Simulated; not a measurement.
Structure data:

```
Cu Pd
1.0
     2.98042    0.00000    0.00000
     0.00000    2.98042    0.00000
     0.00000    0.00000    2.98042
Cu Pd
1 1
Direct
  0.00000 0.00000 0.00000
  0.50000 0.50000 0.50000
```

**Characterise the structure given above.**

Its composition is CuPd. It belongs to space group Pm-3m (No. 221) and has a primitive cubic lattice. Structure type: caesium chloride (CsCl, B2) type. The cell comprises 1 formula unit: 1 Cu, 1 Pd. Cu sits among eight Pd in a cubic arrangement at 2.58 Å. The Pd atoms are each bonded to eight Cu in a cubic arrangement at 2.58 Å. Some metal-metal contacts may not be counted. The bonds build a three-dimensional framework.

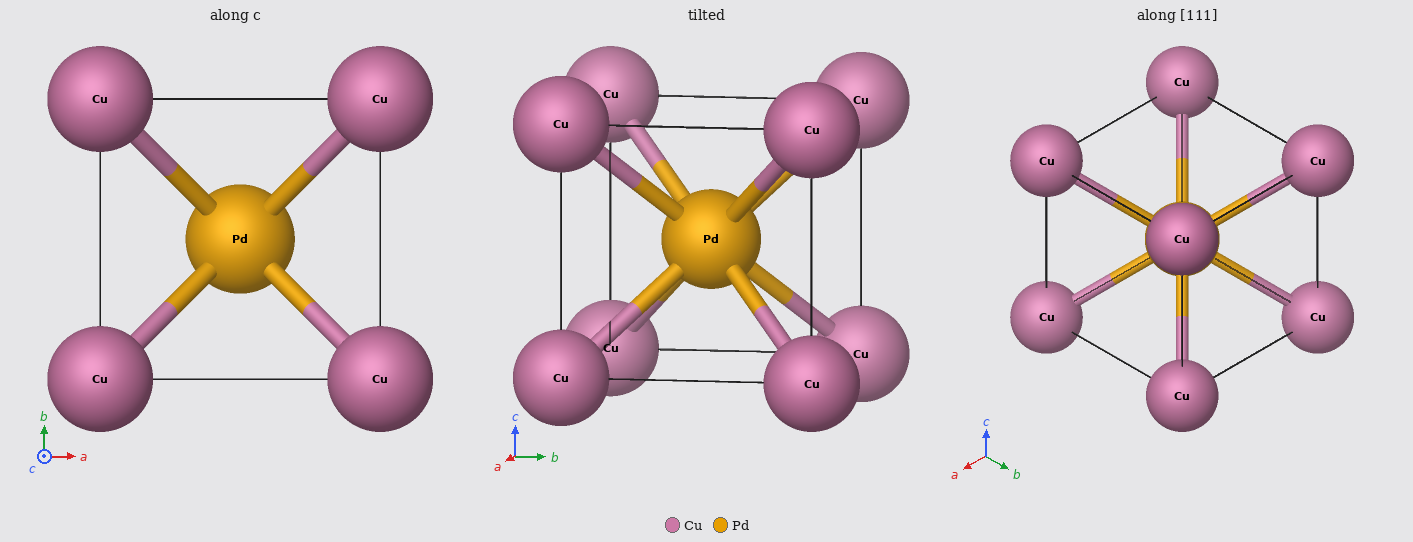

This ball-and-stick model is shown along the c axis, slightly off an axis and along [111]. Thin lines show the conventional unit cell, with boundary atoms drawn in all their periodic places. Colours: copper pink, palladium orange.

It goes back to a structure listed in the Materials Project. Earlier steps of the study may have refined or changed the cell and positions. It was run through an electronic-structure code as a DFT input.

At this level of theory the cell isn't at rest (stretched, at -9 GPa), so its distances can differ from those at equilibrium, the more so the softer the solid.

Run time: the run behind this (2 atoms in its input) took 37 s of wall time on one thread (processor not recorded). The program was a development build.
